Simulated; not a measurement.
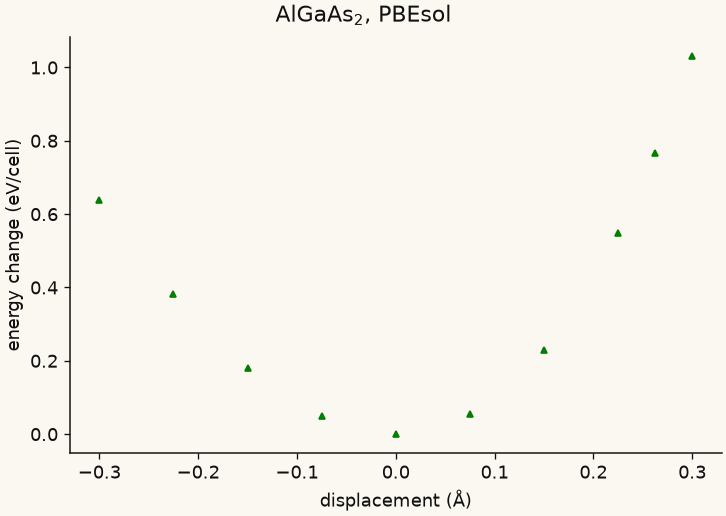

The picture above shows the energy change against displacement for AlGaAs₂, space group R3m (No. 160).

Structure:
```yaml
crystal:
  lattice:
    - [2.00566, 1.15797, 6.54588]
    - [-2.00566, 1.15797, 6.54588]
    - [0.00000, -2.31594, 6.54588]
  atoms:
    - { symbol: Al, position: [0.99976, 0.99976, 0.99976] }
    - { symbol: Ga, position: [0.50013, 0.50013, 0.50013] }
    - { symbol: As, position: [0.12484, 0.12484, 0.12484] }
    - { symbol: As, position: [0.62527, 0.62527, 0.62527] }
```

How it was computed, with an electronic-structure code: all atoms of one element of a crystal moved along a line, all else fixed, by plane-wave density functional theory with PAW datasets, free energies less that of the undisturbed cell; scalar-relativistic. Level: PBEsol, no spin polarisation.

```
       setting                              value
   wave cutoff                             420 eV
        k mesh                           12×12×12
   occupations                           Gaussian
smearing width                            0.05 eV
       k shift             (0, 0, 0) (mesh steps)
         start                           as given
 moved element                                 As
     direction  (0, 1, 0) (Cartesian unit vector)
```

**Does the undistorted structure sit at the bottom of the curve?**

Yes: the energy rises on both sides of the starting structure, which is therefore a minimum along this path.

**What does the calculation give for the harmonic force constant k (E = k x²/2 near the start)?**

18.2 eV/Å².

Note: reference crystal is not relaxed.

The computed values:

| displacement (Å) | energy change (eV/cell) |
| --- | --- |
| −0.3000 | 0.64 |
| −0.2250 | 0.38 |
| −0.1500 | 0.18 |
| −0.0750 | 0.05 |
| 0.0000 | 0.00 |
| 0.0750 | 0.05 |
| 0.1500 | 0.23 |
| 0.2250 | 0.55 |
| 0.2625 | 0.77 |
| 0.3000 | 1.03 |

Run times: 10 of the runs behind this (PBEsol single point; inputs of 4 atoms) took 41 s to 1.9 min of wall time each (median 80 s), on one thread of Intel Xeon Platinum 8488C (Sapphire Rapids) or Intel Xeon at 2.7 GHz. Launch command: `dft run input.yaml --threads 1 --pin off --max-ram 2560MiB --backend cpu --events-out ev --progress --plain --runs-dir out`. The hosts were shared with other jobs. The program was a development build.
